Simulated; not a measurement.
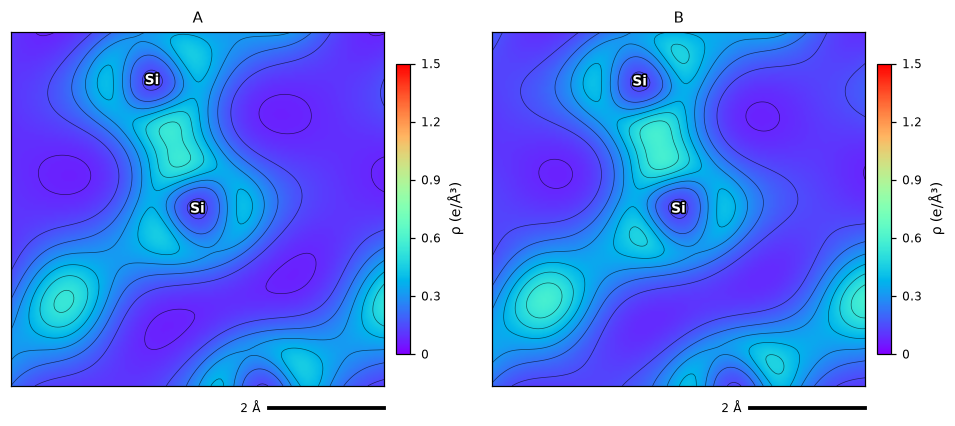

Si. The valence electron density of two cells that differ in size and shape, on the (100) plane of each (indices in the axes of the calculation cell), at one length scale and on one colour scale; one has 17.1 and the other 18.5 Å³ an atom.

The calculation used DFT PBEsol, scalar-relativistic, plane waves, PAW.

In a PAW calculation such maps are meaningful between the atoms, not at the nuclei.

The larger cell:

```cif
data_structure
_symmetry_space_group_name_H-M 'P 1'
_symmetry_Int_Tables_number 1
_cell_length_a 5.7757
_cell_length_b 5.7757
_cell_length_c 5.7757
_cell_angle_alpha 109.471
_cell_angle_beta 109.471
_cell_angle_gamma 109.471
_cell_volume 148.32
loop_
_atom_site_label
_atom_site_type_symbol
_atom_site_fract_x
_atom_site_fract_y
_atom_site_fract_z
_atom_site_occupancy
Si1 Si 0.20479 0.20479 0.20479 1
Si2 Si 0.50000 0.00000 0.29521 1
Si3 Si 0.29521 0.50000 0.00000 1
Si4 Si 0.00000 0.29521 0.50000 1
Si5 Si 0.79521 0.79521 0.79521 1
Si6 Si 0.50000 0.00000 0.70479 1
Si7 Si 0.70479 0.50000 0.00000 1
Si8 Si 0.00000 0.70479 0.50000 1
```

The smaller cell: a = 5.634 Å, b = 5.634 Å, c = 5.634 Å, α = 106.97°, β = 106.97°, γ = 114.59°.

Which panel shows the smaller cell, and what does the compression change?

Answer. Panel B is the smaller cell, by 8 % in volume. From the larger cell to the smaller, one Si–Si contact goes from 2.37 to 2.31 Å, and the density at its midpoint from 0.54 to 0.58 e/Å³; the pressure goes from −3.0 to 6 GPa.

PAW datasets: the set soft_1.

Time and hardware: of two timed runs behind this (PBEsol single point; inputs of 8 atoms), the shorter took 1.6 s of wall time and the longer 3.1 s, on 4 threads of AMD EPYC 9R45 (Zen 5). Launch command: `dft run input.yaml --threads 4 --pin off --max-ram 8192MiB --backend cpu --events-out ev --progress --plain --runs-dir out`. The hosts were shared, and the program was a development build.
